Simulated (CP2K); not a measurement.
## Energy of ZrS along an even scaling of the cell

System: ZrS (Fm-3m, 2 atoms in the cell).
Method: Kohn-Sham DFT of a periodic cell, r2SCAN, GTH-SCAN with UZH-TZVP basis, no spin polarisation (CP2K 2026.2).

The 6 runs differ only in the geometry, by an even scaling of the cell at fixed fractional positions. The structure derives from an entry of the Crystallography Open Database.

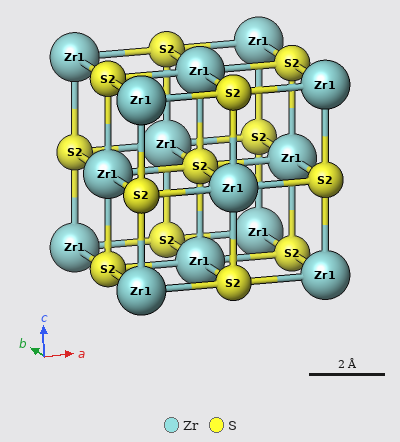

Figure 1. The structure of run 4 (ball-and-stick view of the cell 4 times as large as that of the calculation, set on its symmetry axes, seen slightly off an axis; atoms are numbered from 1 in the order of the input). An atom can appear more than once, as a periodic image.

**Input of run 4**
```
&GLOBAL
  PROJECT zrs_eos
  RUN_TYPE ENERGY_FORCE
  PRINT_LEVEL LOW
&END GLOBAL
&FORCE_EVAL
  METHOD QS
  STRESS_TENSOR ANALYTICAL
  &DFT
    BASIS_SET_FILE_NAME BASIS_MOLOPT_UZH
    POTENTIAL_FILE_NAME POTENTIAL_UZH
    WFN_RESTART_FILE_NAME previous-RESTART.kp
    &MGRID
      CUTOFF 700
      REL_CUTOFF 60
      NGRIDS 5
    &END MGRID
    &QS
      METHOD GPW
      EPS_DEFAULT 1.0E-9
    &END QS
    &KPOINTS
      SCHEME MONKHORST-PACK 9 9 9
      GAMMA_CENTERED T
      SYMMETRY T
      SYMMETRY_BACKEND SPGLIB
    &END KPOINTS
    &SCF
      SCF_GUESS RESTART
      EPS_SCF 1.0E-6
      MAX_SCF 100
      ADDED_MOS 13
      CHOLESKY OFF
      EPS_EIGVAL 1.0E-7
      &DIAGONALIZATION ON
        ALGORITHM STANDARD
      &END DIAGONALIZATION
      &MIXING ON
        METHOD BROYDEN_MIXING
        ALPHA 0.4
        BETA 1.5
        NBUFFER 8
      &END MIXING
      &SMEAR ON
        METHOD FERMI_DIRAC
        ELECTRONIC_TEMPERATURE [K] 116.045
      &END SMEAR
    &END SCF
    &XC
      &XC_FUNCTIONAL
        &MGGA_X_R2SCAN
        &END MGGA_X_R2SCAN
        &MGGA_C_R2SCAN
        &END MGGA_C_R2SCAN
      &END XC_FUNCTIONAL
    &END XC
    &PRINT
      &KPOINTS ON
      &END KPOINTS
      &MULLIKEN ON
      &END MULLIKEN
      &MO ON
        ENERGIES T
        OCCUPATION_NUMBERS T
        &EACH
          QS_SCF 0
        &END EACH
        ADD_LAST NUMERIC
      &END MO
    &END PRINT
  &END DFT
  &SUBSYS
    &CELL
      A 3.7368961561 0.0000000000 0.0000000000
      B 1.8684480781 3.2362470025 0.0000000000
      C 1.8684480781 1.0787490009 3.0511629347
      PERIODIC XYZ
    &END CELL
    &COORD
      SCALED
      Zr  0.0000000000 0.0000000000 0.0000000000
      S   0.5000000000 0.5000000000 0.5000000000
    &END COORD
    &KIND Zr
      BASIS_SET TZVP-MOLOPT-SCAN-GTH-q12
      POTENTIAL GTH-SCAN-q12
    &END KIND
    &KIND S
      BASIS_SET TZVP-MOLOPT-SCAN-GTH-q6
      POTENTIAL GTH-SCAN-q6
    &END KIND
    &PRINT
      &ATOMIC_COORDINATES ON
      &END ATOMIC_COORDINATES
      &CELL ON
      &END CELL
    &END PRINT
  &END SUBSYS
  &PRINT
    &FORCES ON
    &END FORCES
    &STRESS_TENSOR ON
    &END STRESS_TENSOR
  &END PRINT
&END FORCE_EVAL
```

Command:
```bash
OMP_NUM_THREADS=1 cp2k.psmp -i zrs_eos.inp -o zrs_eos.out
```

Lattice vectors (Å) and fractional positions of run 4:
```
   3.736896    0.000000    0.000000
   1.868448    3.236247    0.000000
   1.868448    1.078749    3.051163
Zr  0.000000  0.000000  0.000000
S   0.500000  0.500000  0.500000
```

Run 2 differs from it as follows:
```diff
-      A 3.7368961561 0.0000000000 0.0000000000
-      B 1.8684480781 3.2362470025 0.0000000000
-      C 1.8684480781 1.0787490009 3.0511629347
+      A 3.6621380913 0.0000000000 0.0000000000
+      B 1.8310690457 3.1715046193 0.0000000000
+      C 1.8310690457 1.0571682065 2.9901232304
```

**Results, with one run withheld**

| run | volume per atom (Å³) | free energy per atom, from the lowest run given (meV) | pressure (GPa) |
| --- | --- | --- | --- |
| 1 | 17.003 | 22.00 | 8.41 |
| 2 | 17.364 | ? | ? |
| 3 | 17.726 | 0.00 | 1.58 |
| 4 | 18.450 | 5.64 | −3.88 |
| 5 | 18.811 | 17.07 | −6.19 |
| 6 | 19.173 | 33.21 | −8.25 |

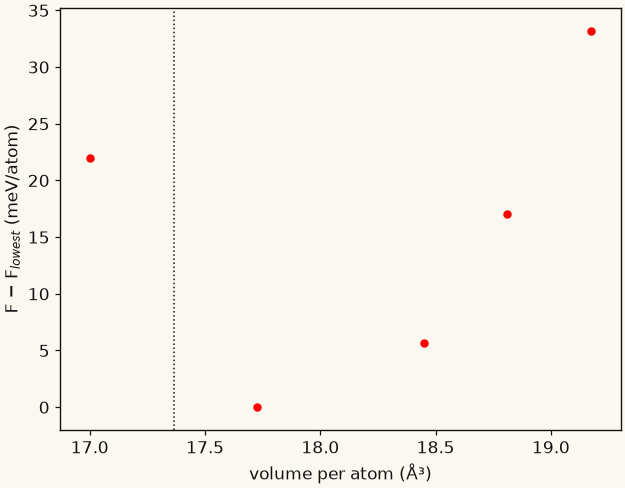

Figure 2. Free energy per atom of the runs given; the dotted line marks run 2.

Estimate the energy of run 2 from the others.

A cubic polynomial in V^(−2/3) (the Birch–Murnaghan form), fitted to the 5 runs given, misses them by at most 0.05 meV per atom. With x = V^(−2/3) − 0.14450 Å⁻², it reads F = 1.045 − 2568.8 x + 8.2669e+05 x² + 2.5142e+06 x³ (meV per atom). At run 2 it gives 7.13 meV per atom, and the run itself gives 7.15. The slope of the fit gives a pressure −dF/dV of 4.82 GPa there, and the run prints 4.81 GPa. The fit has its minimum at 17.918 Å³ per atom, where V d²F/dV² gives 142 GPa: the bulk modulus at this level, since symmetry fixes the shape and the positions.

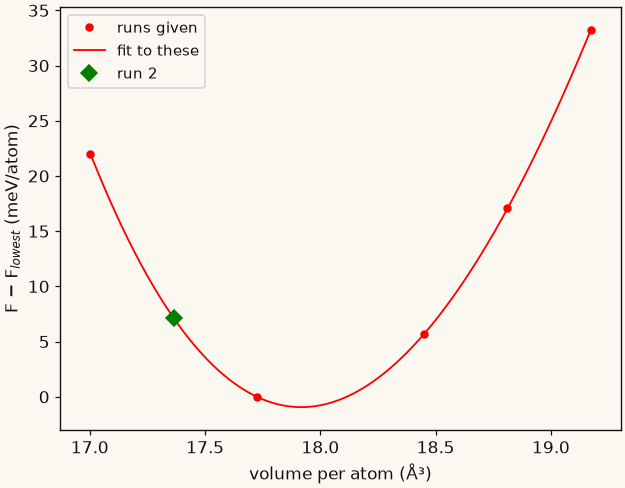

Figure 3. The fit and the withheld run.

**Some lines of the output (run 2)**
```
[...]
  Fermi energy:                                                 0.47668921624862
  Total energy:                                               -56.93527581208556
  Total energy (extrapolated to T->0):                        -56.93525988611577
 MO| E(Fermi):            0.476689 a.u.         12.971373 eV
 MO| Band gap:            0.124235 a.u.          3.380616 eV
 MO| Band gap:            0.143271 a.u.          3.898613 eV
 MO| Band gap:            0.157723 a.u.          4.291853 eV
 MO| Band gap:            0.156112 a.u.          4.248033 eV
 MO| Band gap:            0.148395 a.u.          4.038024 eV
 MO| Band gap:            0.080233 a.u.          2.183246 eV
 MO| Band gap:            0.078669 a.u.          2.140680 eV
 MO| Band gap:            0.117543 a.u.          3.198496 eV
 MO| Band gap:            0.140987 a.u.          3.836453 eV
 MO| Band gap:            0.110349 a.u.          3.002758 eV
```

Run times: 6 timed runs behind this (r2SCAN single point; inputs of 2 atoms) needed 2.5 to 2.8 min of wall time each (median 2.6 min), on one thread of Arm Neoverse V2. The hosts were shared with other jobs, which can slow a run.
